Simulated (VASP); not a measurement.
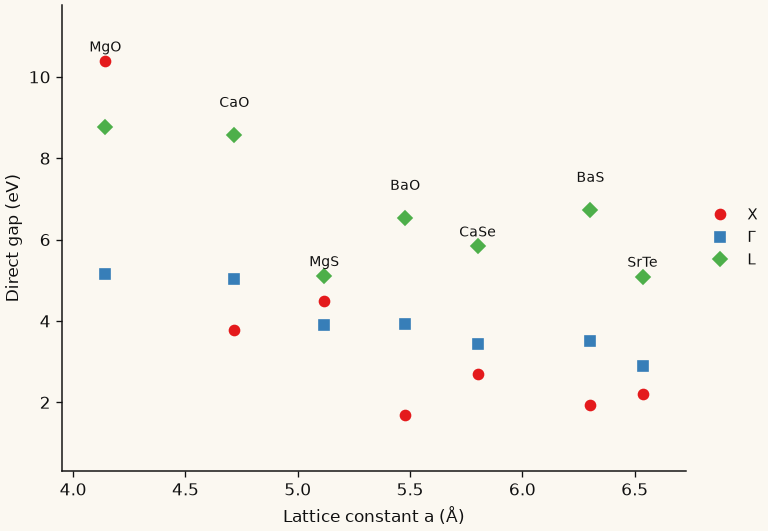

Direct gap at each named k point, for seven rocksalt crystals against the lattice constant, each in the cell that this method relaxed. All by VASP with LDA, without spin-orbit coupling, no moments; potentials: VASP PAW LDA potentials, release 64 (Mg, O) (MgO); VASP PAW LDA potentials, release 64 (Ca_sv, O) (CaO); VASP PAW LDA potentials, release 64 (S, Mg) (MgS); VASP PAW LDA potentials, release 64 (Ba_sv, O) (BaO); VASP PAW LDA potentials, release 64 (Ca_sv, Se) (CaSe); VASP PAW LDA potentials, release 64 (Ba_sv, S) (BaS); VASP PAW LDA potentials, release 64 (Te, Sr_sv) (SrTe).

Does the value at Γ follow the lattice constant?

Answer. Closely: it falls by about 0.9 eV per Å (correlation −0.94). More than one element changes from compound to compound, so size isn't the only cause. The lowest value is 2.90 eV (SrTe) and the highest 5.15 eV (MgO).

| compound | a (Å) | k mesh | X (eV) | Γ (eV) | L (eV) | smallest gap found (eV) |
| --- | --- | --- | --- | --- | --- | --- |
| MgO | 4.143 | 12×12×12 | 10.38 | 5.15 | 8.77 | 5.16 |
| CaO | 4.718 | 10×10×10 | 3.79 | 5.03 | 8.56 | 3.43 |
| MgS | 5.118 | 8×8×8 | 4.49 | 3.89 | 5.10 | 2.66 |
| BaO | 5.478 | 8×8×8 | 1.70 | 3.92 | 6.53 | 1.70 |
| CaSe | 5.801 | 8×8×8 | 2.71 | 3.43 | 5.83 | 1.71 |
| BaS | 6.303 | 8×8×8 | 1.94 | 3.51 | 6.72 | 1.83 |
| SrTe | 6.535 | 8×8×8 | 2.20 | 2.90 | 5.09 | 1.42 |

LDA, GGA and most meta-GGA functionals understate gaps. Spin-orbit coupling is left out, which matters for Ba, Te and Se. BaS: the cell was derived from a database entry in an earlier step, so it needn't be the measured one. In CaO, MgS, CaSe, BaS and SrTe the smallest gap is indirect or lies off these points.

Time and hardware: 7 timed runs behind this (LDA cell relaxation; inputs of 2 atoms) needed 15 to 63 s of wall time each (median 26 s), on one MPI rank of various AMD EPYC and Intel Xeon processors. Launch command: `mpirun -np 1 vasp_std > vasp.out`. The hosts were shared with other jobs, which can slow a run.
